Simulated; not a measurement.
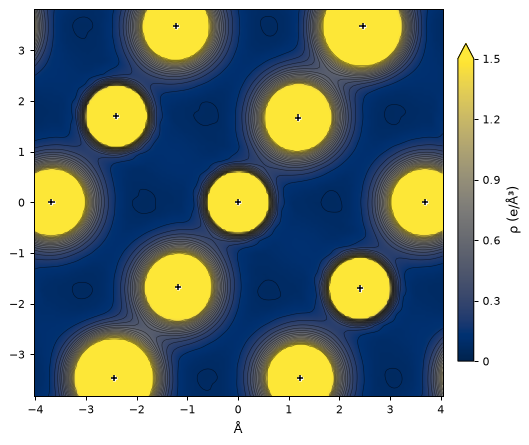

The valence pseudo-density on a plane through atoms (crosses mark nuclei in the plane).

Level of theory: DFT PBE, scalar-relativistic, plane waves, PAW.

Candidates:
A. Ga17GeN18 (cell with a defect), a = 7.65 Å, b = 7.65 Å, c = 7.65 Å, α = 78.22°, β = 78.22°, γ = 78.22°. Spin-polarised.
B. YMg15O16 (cell with a defect), a = 7.37 Å, b = 7.37 Å, c = 7.37 Å, α = 109.47°, β = 109.47°, γ = 109.47°. Spin-polarised.
C. GaN, a = 3.22 Å, b = 3.22 Å, c = 5.24 Å, α = 90.00°, β = 90.00°, γ = 120.00°. Space group P6₃mc; a cell that goes back to a database of computed crystals (as listed there, or changed since), not necessarily the ambient phase.

Q: Which candidate gave the map?

A: Candidate B: YMg15O16 on the (001) plane of the calculation cell, which holds Y, Mg and O. Mg–O (2.05 Å): ρ at the midpoint is about 0.38 e/Å³. Y–O (2.20 Å): the density is about 0.52 e/Å³ at the midpoint.

Wall time of the runs: PBE cell relaxation (4 atoms), 6.9 s; PBE relaxation (2 runs, 32 to 36 atoms), 14 to 81 s each. They ran on 8 threads of Arm Neoverse V1 or Arm Neoverse V2. This isn't a like-for-like benchmark. The hosts were shared, so the times are rough. The program was a development build.
